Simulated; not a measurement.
System: CrO2.

Space group Pnnm; the calculation finds a residual pressure of about −2 GPa at this fixed cell; spin-polarised. Net moment 4.0 μB in the 6-atom cell of the calculation; not all magnetic orders were tried. Effective Hubbard U: 3.7 eV on Cr d. The cell comes from a database of computed structures, not from a measurement.

```
Cr O
1.0
     4.44805    0.00000    0.00000
     0.00000    4.52924    0.00000
     0.00000    0.00000    2.98596
Cr O
2 4
Direct
  0.50000 0.50000 0.50000
  0.00000 0.00000 0.00000
  0.79297 0.18982 0.50000
  0.20703 0.81018 0.50000
  0.70703 0.68982 0.00000
  0.29297 0.31018 0.00000
```

Method: DFT PBE+U, scalar-relativistic, plane waves, PAW.

Q: What makes up the frontier states of this crystal?

A: Only one spin has states at and just above the Fermi level: the calculation gives a half-metallic state.
The states at the Fermi level: O 2p (70 %) and Cr 3d (25 %) by Löwdin projection on a minimal orbital set; in space O about 70 % and Cr about 30 %.

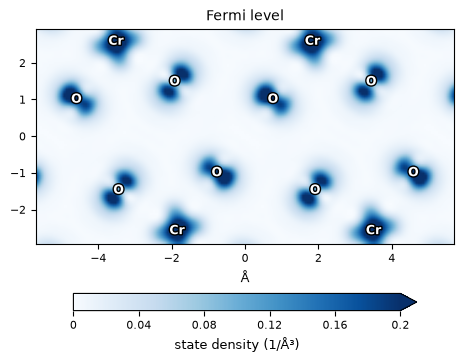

Computed densities of these states (window −0.25 to +0.25 eV about the Fermi level) on the (111) plane of the conventional cell.

In a PAW calculation such maps are meaningful between the atoms, not at the nuclei.

Run time: 17 s on 2 threads of Arm Neoverse V1, on a shared host, peak memory 0.59 GiB.
